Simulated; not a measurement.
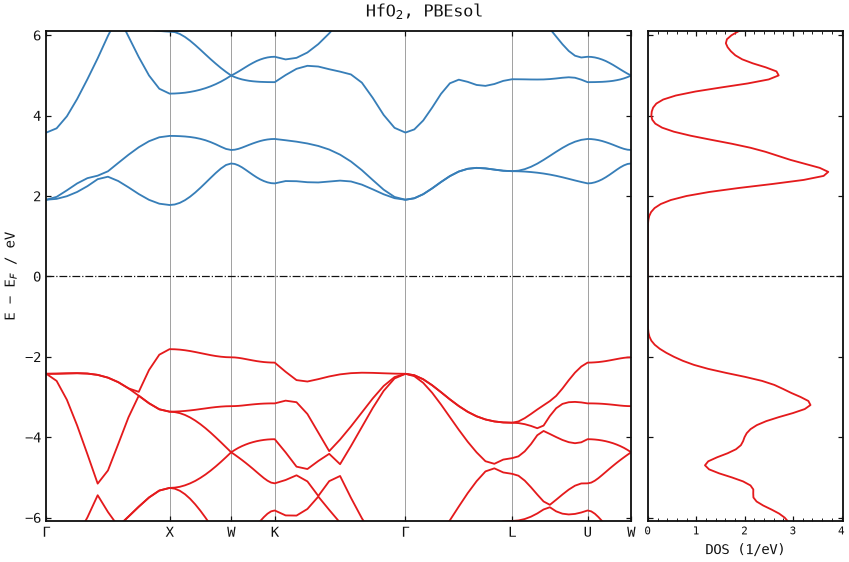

Band structure and density of states. Energies are counted from the Fermi level. The path runs straight from each named point to the next. The DOS curve is built from the levels of the k mesh with Gaussians 0.55 eV wide, which also blur the band edges; ripples of that width can come from the mesh.

**What lattice type does the k path imply?**

A face-centred cubic lattice: the path Γ–X–W–K–Γ–L–U–W runs through the special points of its Brillouin zone.

System: fluorite-type HfO2, space group Fm-3m, 3 atoms in the primitive cell; cubic a = 5.115 Å.

Method: PBEsol, all-electron LAPW, no spin polarisation, no spin-orbit coupling, 9×9×9 k mesh, Fermi-Dirac smearing of 0.05 eV.

**What does the band structure say about the gap?**

A wide-gap semiconductor or insulator. The gap along this path is 3.59 eV and direct: both edges lie at X.

**Where is the tallest peak of the filled states in the window?**

Within the window shown, the tallest peak of the filled states lies 1.4 eV under the valence-band top, at about 3.4 states per eV and cell.

**What are the direct gaps at L, X and U?**

The direct gaps are 6.26 eV at L, 3.59 eV at X and 4.46 eV at U.

Spin-orbit coupling is left out, which matters for Hf. LDA, GGA and most meta-GGA functionals understate gaps. The cell is at −10 GPa in this functional. The usual form of HfO2 is monoclinic (baddeleyite).

Time and hardware: the PBEsol band structure behind this (3 atoms in its input) took 17 s of wall time on 2 threads of Arm Neoverse V1. Command: `dft run input.yaml --threads 2 --pin off --max-ram 8192MiB --backend cpu --events-out ev --progress --plain --runs-dir out`. The host was shared, so the time is rough. The program was a development build.
